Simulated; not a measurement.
# SiO2 (Imma): relaxation of cell and atoms with r2SCAN

Aim: the relaxation of cell and atoms of SiO2 with r2SCAN.

Everything below comes from runs of the program. Logs are shortened: lines on timing, memory, paths and dates and some standing lists are left out, and cuts for length are marked.

## Step 1: The crystal as given

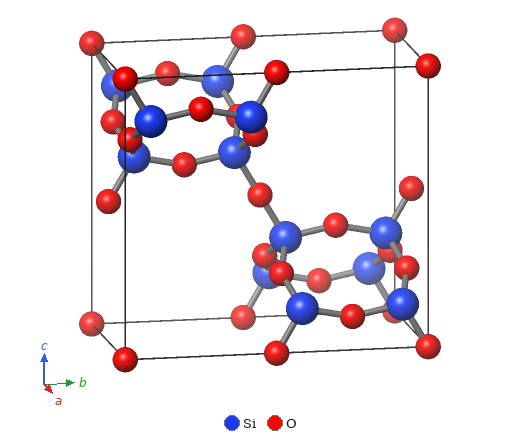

The structure, seen slightly off an axis (silicon blue, oxygen red).

The cell comes from a database or a generator and needn't be the stable form of this composition.

## Step 2: Relaxation of cell and atoms, r2SCAN

Contents of input.yaml:

```yaml
crystal:
  lattice:
    - [-2.62333646, 4.776753505, 4.441674725]
    - [2.62333646, -4.776753505, 4.441674725]
    - [2.62333646, 4.776753505, -4.441674725]
  atoms:
    - { symbol: Si, position: [0.26034098, 0.84494489, 0.41539609] }
    - { symbol: Si, position: [0.0704512, 0.15505511, 0.91539609] }
    - { symbol: Si, position: [0.73965902, 0.15505511, 0.58460391] }
    - { symbol: Si, position: [0.9295488, 0.84494489, 0.08460391] }
    - { symbol: O, position: [0.5, 0.0, 0.5] }
    - { symbol: O, position: [0.0, 0.0, 0.0] }
    - { symbol: O, position: [0.79317541, 0.0, 0.29317541] }
    - { symbol: O, position: [0.20682459, 0.5, 0.20682459] }
    - { symbol: O, position: [0.20682459, 0.0, 0.70682459] }
    - { symbol: O, position: [0.79317541, 0.5, 0.79317541] }
    - { symbol: O, position: [0.86931113, 0.11931113, 0.75] }
    - { symbol: O, position: [0.13068887, 0.88068887, 0.25] }
hamiltonian:
  xc: r2scan
  pseudopotentials: { kind: paw }
kpoints:
  mp_grid: { grid: [6, 6, 6] }
scf:
  occupations: { method: fermi_dirac, width: 0.05 }
output:
  forces: true
  stress: true
  eigenvalues: true
relax:
  f_tol: 0.01
  max_steps: 40
  cell: { stress_tol: 0.05 }
```

Potentials or basis: built-in PAW.

Run with:

```bash
> dft run input.yaml --threads 4 --pin off --max-ram 11264MiB --backend cpu --events-out ev --progress --plain --runs-dir out
```

The log of the run:

```text
Warning: RAYON_NUM_THREADS=4 ignored (pool sized by the plan → 4); use --threads N
Engine: dft, aarch64-unknown-linux-gnu
Pseudopotentials: kind: paw
Pseudopotential: Si, paw, valence charge 4, recommended cutoff 500 eV (meta_gga), Si.paw
Pseudopotential: O, paw, valence charge 6, recommended cutoff 500 eV (meta_gga), O.paw
Functional definition: r2SCAN
  parameter k0 = 0.174
  parameter k1 = 0.065
  parameter a1 = 4.9479
  exchange = r2scan_x(k0 = k0, k1 = k1, a1 = a1)
  correlation = r2scan_c
Crystal: 12 atoms, lattice volume = 222.635 Å³
Basis set: ecut = 500 eV, 5657 PW (Γ), exchange–correlation on 216×216×216 points (64 copies of the dense FFT grid, shifted against one another)
Bands: 44, of which v1, the nominal top of the filled ones, is band 32 counted from 1 (31 counted from 0)
Symmetry: 8 space group operations
Space group: Imma (ITA 74), of the structure as read, at distance tolerance 6.1e-5 Å
k-points: 46 of 216
Non-local potential: Si, projectors of the file, l = 0: 2, l = 1: 2, l = 2: 2
Non-local potential: O, projectors of the file, l = 0: 2, l = 1: 2, l = 2: 1
PAW form: soft (Blöchl's): semilocal exchange-correlation on the pseudo side does not see the compensation charge
PAW frozen core: Si, regenerated for the run's functional (the file was generated under x = pbe(κ = 0.804, μ = 0.2195149727645171), c = pbe(β = 0.06672455060314922))
PAW frozen core: O, regenerated for the run's functional (the file was generated under x = pbe(κ = 0.804, μ = 0.2195149727645171), c = pbe(β = 0.06672455060314922))
PAW one-centre angular grid: Si, 302 points (default); XC on 160 Gauss nodes
PAW one-centre angular grid: O, 302 points (default); XC on 160 Gauss nodes
Initial density: superposition of atomic densities (neutral atoms: chi_scale 0, normalization atom), corrected by the library's trained network
Initial wavefunctions: pseudopotential atomic-orbital guess
Functional: x = r2scan, c = r2scan; τ floored in thin density (d = 2e-4 eV/Å³)
SCF iter   1: F=—  HF=-7119.797919 eV  |F-HF|=—  |Δ(HF+E_count)|=         —  Δρ=5.85e-3  dr2=7.53e-2  dr2_τ=1.06e0  ethr=1.77e-3  ⟨swp⟩=7.1  Hψ=10907  notcnv=0  defer=66
preconditioner: auto → Resta (q_TF=auto, 2.216 Å⁻¹)  ε∞=2.3  [insulator: Δε(μ)=6.295 eV  Ē_g=17.692 eV  σ=0.050 eV  W_gap=1.00  n_scr=40 (ndim 8)  ℏωp=19.9 eV  f_vac=0.377  D(μ)=0.00/eV (n_scr^D=0)  ε∞_Penn≈2.3  vacuum switching on, ρ_ref=2.3e-2 e/Å³]
SCF iter   2: F=—  HF=-7120.135688 eV  |F-HF|=—  |Δ(HF+E_count)|=   3.38e-1  Δρ=3.81e-3  dr2=1.97e-2  dr2_τ=1.79e-3  ethr=1.18e-4  ⟨swp⟩=3.0  Hψ=4371  notcnv=0  defer=257
SCF iter   3: F=—  HF=-7120.135788 eV  |F-HF|=—  |Δ(HF+E_count)|=   1.01e-4  Δρ=7.06e-4  dr2=8.55e-4  dr2_τ=2.65e-4  ethr=3.08e-5  ⟨swp⟩=2.9  Hψ=3250  notcnv=0  defer=257
SCF iter   4: F=—  HF=-7120.135791 eV  |F-HF|=—  |Δ(HF+E_count)|=   2.54e-6  Δρ=2.77e-4  dr2=1.13e-4  dr2_τ=2.33e-5  ethr=1.34e-6  ⟨swp⟩=2.0  Hψ=3214  notcnv=0  defer=257
SCF iter   5: F=—  HF=-7120.135768 eV  |F-HF|=—  |Δ(HF+E_count)|=   2.33e-5  Δρ=7.09e-5  dr2=4.03e-6  dr2_τ=8.97e-7  ethr=1.76e-7  ⟨swp⟩=2.0  Hψ=2928  notcnv=0  defer=257
SCF iter   6: F=—  HF=-7120.135943 eV  |F-HF|=—  |Δ(HF+E_count)|=   1.75e-4  Δρ=2.02e-5  dr2=8.37e-7  dr2_τ=4.97e-8  ethr=6.29e-9  ⟨swp⟩=2.0  Hψ=3466  notcnv=0  defer=257
SCF iter   7: F=-7120.135943 eV  HF=-7120.135943 eV  |F-HF|=5.50e-9  |Δ(HF+E_count)|=   8.21e-8  Δρ=4.12e-6  dr2=3.08e-8  dr2_τ=2.66e-9  ethr=1.56e-10  ⟨swp⟩=12.3  Hψ=12451  notcnv=0
SCF 1 converged in 7 iterations: F = -7120.135943 eV  dr2 = 3.08e-8
relax step   1: F+E_penalty+E_count = -7120.13594315 eV  Δ(F+E_penalty+E_count) = +0.000e0 eV  max|allowed force component| = 4.912e-2 eV/Å  Δτ_max = 0.0000 Å  P = +0.077 GPa  Ω = 222.635 Å³  (7 SCF iters, dr2 threshold 1.00e-7 eV, accepted)
Crystal: 12 atoms, lattice volume = 222.665 Å³
Initial density: handed on by an earlier stage of this run
Initial wavefunctions: those handed on with the density
iter 1 solved again at ethr=1.58e-8 eV; its pass at ethr=3.10e-3 eV (dr2=1.01e-5 eV) is discarded
SCF iter   1: F=—  HF=-7120.136049 eV  |F-HF|=—  |Δ(HF+E_count)|=         —  Δρ=6.51e-5  dr2=1.02e-5  dr2_τ=5.60e-5  ethr=1.58e-8  ⟨swp⟩=2.2  Hψ=7192  notcnv=0
preconditioner: auto → Resta (q_TF=auto, 2.216 Å⁻¹)  ε∞=2.3  [insulator: Δε(μ)=6.183 eV  Ē_g=17.587 eV  σ=0.050 eV  W_gap=1.00  n_scr=40 (ndim 8)  ℏωp=19.9 eV  f_vac=0.378  D(μ)=0.00/eV (n_scr^D=0)  ε∞_Penn≈2.3  vacuum switching on, ρ_ref=2.2e-2 e/Å³]
SCF iter   2: F=—  HF=-7120.136052 eV  |F-HF|=—  |Δ(HF+E_count)|=   2.35e-6  Δρ=2.95e-5  dr2=2.00e-6  dr2_τ=1.11e-7  ethr=1.58e-8  ⟨swp⟩=2.2  Hψ=3303  notcnv=0
SCF iter   3: F=-7120.136051 eV  HF=-7120.136051 eV  |F-HF|=4.06e-8  |Δ(HF+E_count)|=   4.74e-7  Δρ=8.49e-6  dr2=1.15e-7  dr2_τ=2.98e-8  ethr=2.36e-10  ⟨swp⟩=7.1  Hψ=11383  notcnv=0
[... 22 lines left out ...]
relax step   4: F+E_penalty+E_count = -7120.13621484 eV  Δ(F+E_penalty+E_count) = +3.470e-6 eV  max|allowed force component| = 3.878e-3 eV/Å  Δτ_max = 0.0000 Å  P = -0.003 GPa  Ω = 222.628 Å³  stress off target by 8.77e-3 GPa  SCF on the basis re-selected at this cell (its energy is not comparable with the rows above)  (6 SCF iters)
basis re-selected at this cell: Δ(F+E_penalty+E_count) = +3.470e-6 eV, ΔP = -0.000 GPa vs the last step (what re-selecting the basis moved, of the pressure what is left beyond the Pulay correction that the steps carried, after the strain that the cell walked since its last selection, with what the two solves' SCF thresholds leave and, on support functions, any second-order correction that the steps lacked; it is no measure of the basis error at this ecutwfc). This SCF's stress stands 8.77e-3 GPa from its target on what of the cell is left free (relax.cell.stress_tol is 5.00e-2 GPa) and its largest allowed force component is 3.88e-3 eV/Å (relax.f_tol is 1.00e-2 eV/Å): within both
SCF converged after 6 iterations
Free energy (F): -7120.136215 eV
Harris-Foulkes:  -7120.136215 eV  (|F-HF|=4.23e-9)
Internal energy: -7120.136215 eV  (E = F + TS)
E sigma→0 (E₀):  -7120.136215 eV
Fermi energy:    2.215045 eV
--- Per-component energies (eV) ---
  E_band       = -529.802581
  E_kinetic    = 1621.733525
  E_local      = -6078.688670  (includes V_loc(G=0)·N_el)
  E_nonlocal   = 471.979432
  E_hartree    = 2383.121261
  E_xc         = -799.598595
  E_vxc        = -1058.918228  (∫ρ·V_xc dr)
  E_paw        = -3368.420890  (= ΣΔE_a)
  E_vpaw       = -319.262187  (= ΣTr[D̂ρ^β])
  E_aug_tail   = 0.008289  (compensation charges beyond the density's cutoff)
  E_vtau       = 67.102820  (kinetic-family band-sum trace: ∫τ·v_τ [+ j·A + Jᵃ·Aᵃ] dr)
  E_ewald      = -1349.709308
  E_core_change = -0.561259  (= ΣΔE_core)
  E_smearing   = -0.000000  (= −TS)
  E_closure    = 0.000000  (closes the sum)
  Σ components = -7120.136215   (vs F -7120.136215, Δ=0.00e0)
--- Forces (eV/Å), atoms counted from 1 ---
  atom   1  Si     0.00000000     0.00031889     0.00377019
  atom   2  Si     0.00000000     0.00031889    -0.00377019
  atom   3  Si     0.00000000    -0.00031889    -0.00377019
  atom   4  Si     0.00000000    -0.00031889     0.00377019
  atom   5  O      0.00000000     0.00000000     0.00000000
  atom   6  O      0.00000000     0.00000000     0.00000000
  atom   7  O      0.00000000    -0.00189109     0.00000000
  atom   8  O      0.00000000     0.00189109    -0.00000000
  atom   9  O      0.00000000     0.00189109    -0.00000000
  atom  10  O      0.00000000    -0.00189109     0.00000000
  atom  11  O      0.00000000     0.00000000     0.00387771
  atom  12  O      0.00000000     0.00000000    -0.00387771
  max |Σ_I F_I| component: 8.67e-19 eV/Å
--- Stress (GPa, compression-positive) ---
       -0.008771       0.000000       0.000000
        0.000000      -0.002513       0.000000
        0.000000       0.000000       0.002946
  P = ⅓ Tr σ = -0.0028 GPa (-0.028 kbar)
--- Band table (eV; the first three rows and the last of 46) ---
  k-point 0: bands = ["-21.4372", "-20.5242", "-20.0488", "-20.0090", "-19.4713", "-19.4184", "-19.4075", "-19.3983", "-9.9657", "-9.5308", "-8.9526", "-6.8071", "-6.6758", "-6.6601", "-6.6090", "-6.1048", "-4.4482", "-4.1893", "-3.5875", "-3.5542", "-3.0749", "-3.0747", "-3.0256", "-3.0199", "-2.4251", "-2.4040", "-2.3719", "-2.1777", "-1.9980", "-1.6586", "-1.3785", "-0.9355", "5.2430", "8.1827", "8.7760", "8.9686", "8.9698", "9.1356", "9.5568", "9.8524", "9.9354", "10.3926", "10.5424", "10.8258"]
  k-point 1: bands = ["-21.3706", "-20.4797", "-20.2444", "-19.9632", "-19.4648", "-19.4155", "-19.4094", "-19.4005", "-9.9545", "-9.2393", "-9.0216", "-6.8114", "-6.7614", "-6.6790", "-6.5792", "-6.0870", "-4.4328", "-4.2316", "-3.7013", "-3.4925", "-3.1777", "-3.0519", "-3.0499", "-2.9358", "-2.5602", "-2.4182", "-2.4107", "-2.1051", "-1.9474", "-1.8365", "-1.3097", "-1.0957", "5.5557", "8.1780", "8.7458", "8.9655", "9.2294", "9.5851", "9.6305", "9.7379", "9.9950", "10.3365", "10.4021", "11.0421"]
  k-point 2: bands = ["-21.1795", "-20.5571", "-20.3576", "-20.0375", "-19.4485", "-19.4210", "-19.4073", "-19.4054", "-9.7936", "-9.2216", "-8.5974", "-7.2141", "-6.6851", "-6.6812", "-6.4714", "-6.1225", "-4.4163", "-4.3398", "-3.7602", "-3.4845", "-3.3688", "-3.1230", "-2.9798", "-2.7678", "-2.6756", "-2.5330", "-2.3801", "-2.2645", "-2.1769", "-1.6059", "-1.4598", "-1.2561", "6.3824", "8.1540", "8.8507", "8.9838", "9.1160", "9.3022", "9.8097", "9.9926", "10.4177", "10.4488", "10.6502", "10.6518"]
  k-point 45: bands = ["-21.0515", "-20.9882", "-20.5368", "-19.4354", "-19.4285", "-19.4171", "-19.4059", "-19.3976", "-10.9487", "-8.7366", "-7.7673", "-7.7545", "-6.9552", "-6.4820", "-6.2815", "-6.2662", "-4.2989", "-4.1836", "-3.8481", "-3.7310", "-3.3005", "-3.1002", "-3.0035", "-2.8790", "-2.7630", "-2.7044", "-2.5506", "-2.2748", "-1.5086", "-1.1823", "-1.1632", "-0.9573", "7.1895", "7.3843", "7.5260", "7.6509", "8.7996", "9.0333", "9.1830", "10.2229", "10.3941", "10.4930", "10.9823", "11.1102"]
--- Relaxed structure (3 steps of the walk, 3 accepted, 1 SCFs on fresh bases) ---
  F+E_penalty+E_count = -7120.13621484 eV   max|allowed force component| = 3.878e-3 eV/Å   (the final SCF, on the basis selected at the relaxed cell)
  cell:  # Å, volume = 222.6281 Å³
    - [-2.623546839371805, 4.775543236863835, 4.442305650814201]
    - [2.623546839371805, -4.775543236863835, 4.442305650814201]
    - [2.623546839371805, 4.775543236863835, -4.442305650814201]
  atoms:
    - { symbol: Si, position: [0.2602399932288729, 0.8448275220425562, 0.41541247118631675] }
    - { symbol: Si, position: [0.07058494914376051, 0.15517247795744382, 0.9154124711863167] }
    - { symbol: Si, position: [0.7397600067711272, 0.15517247795744382, 0.5845875288136834] }
    - { symbol: Si, position: [0.9294150508562392, 0.844827522042556, 0.08458752881368325] }
    - { symbol: O, position: [0.5, 8.58155650433036e-22, 0.5] }
    - { symbol: O, position: [-8.757224766643581e-23, 8.58155650433036e-22, -9.457278980994718e-22] }
    - { symbol: O, position: [0.7928299412913391, -5.551115123125783e-17, 0.29282994129133905] }
    - { symbol: O, position: [0.207170058708661, 0.5, 0.207170058708661] }
    - { symbol: O, position: [0.2071700587086609, 0.0, 0.7071700587086609] }
    - { symbol: O, position: [0.7928299412913391, 0.49999999999999994, 0.7928299412913391] }
    - { symbol: O, position: [0.8692995665871359, 0.11929956658713575, 0.7500000000000001] }
    - { symbol: O, position: [0.1307004334128642, 0.8807004334128642, 0.25] }
```

Run time: 63 s. Hardware: 4 threads of Arm Neoverse V2, shared host; peak memory 1.5 GiB.

What came out:

- Free energy: -7120.1362 eV
- Energy gained by relaxing: 0.0 meV/atom
- Ionic steps: 4
- Pressure after relaxing: 0.0 GPa
- Largest force after relaxing: 0.004 eV/Å
- Band gap on the k mesh: 6.18 eV, direct

Forces in eV/Å, atoms in the order of the input:
```
Si   0.000  0.000  0.004
Si   0.000  0.000 -0.004
Si   0.000  0.000 -0.004
Si   0.000  0.000  0.004
O    0.000  0.000  0.000
O    0.000  0.000  0.000
O    0.000 -0.002  0.000
O    0.000  0.002  0.000
O    0.000  0.002  0.000
O    0.000 -0.002  0.000
O    0.000  0.000  0.004
O    0.000  0.000 -0.004
```

The path:
```
step  energy change (eV)  largest force (eV/Å)  volume (Å³)
   1              0.0000                0.0599       222.64
   2             -0.0001                0.0412       222.67
   3             -0.0003                0.0039       222.63
   4             -0.0003                0.0039       222.63
```

Final structure:
```yaml
crystal:
  lattice:
    - [-2.62355, 4.77554, 4.44231]
    - [2.62355, -4.77554, 4.44231]
    - [2.62355, 4.77554, -4.44231]
  atoms:
    - { symbol: Si, position: [0.26024, 0.84483, 0.41541] }
    - { symbol: Si, position: [0.07058, 0.15517, 0.91541] }
    - { symbol: Si, position: [0.73976, 0.15517, 0.58459] }
    - { symbol: Si, position: [0.92942, 0.84483, 0.08459] }
    - { symbol: O, position: [0.50000, 0.00000, 0.50000] }
    - { symbol: O, position: [0.00000, 0.00000, 0.00000] }
    - { symbol: O, position: [0.79283, 0.00000, 0.29283] }
    - { symbol: O, position: [0.20717, 0.50000, 0.20717] }
    - { symbol: O, position: [0.20717, 0.00000, 0.70717] }
    - { symbol: O, position: [0.79283, 0.50000, 0.79283] }
    - { symbol: O, position: [0.86930, 0.11930, 0.75000] }
    - { symbol: O, position: [0.13070, 0.88070, 0.25000] }
```

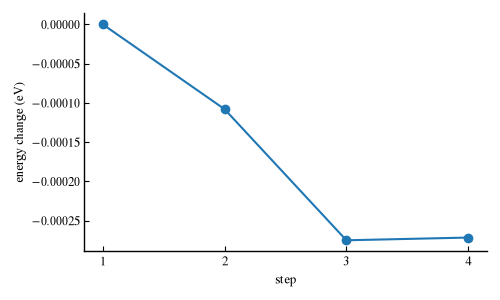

Energy along the run.

Caveat: the plane-wave basis is chosen anew once the cell has moved, so the energies of steps on either side of that aren't comparable. Zero-point motion and thermal expansion aren't in these numbers.
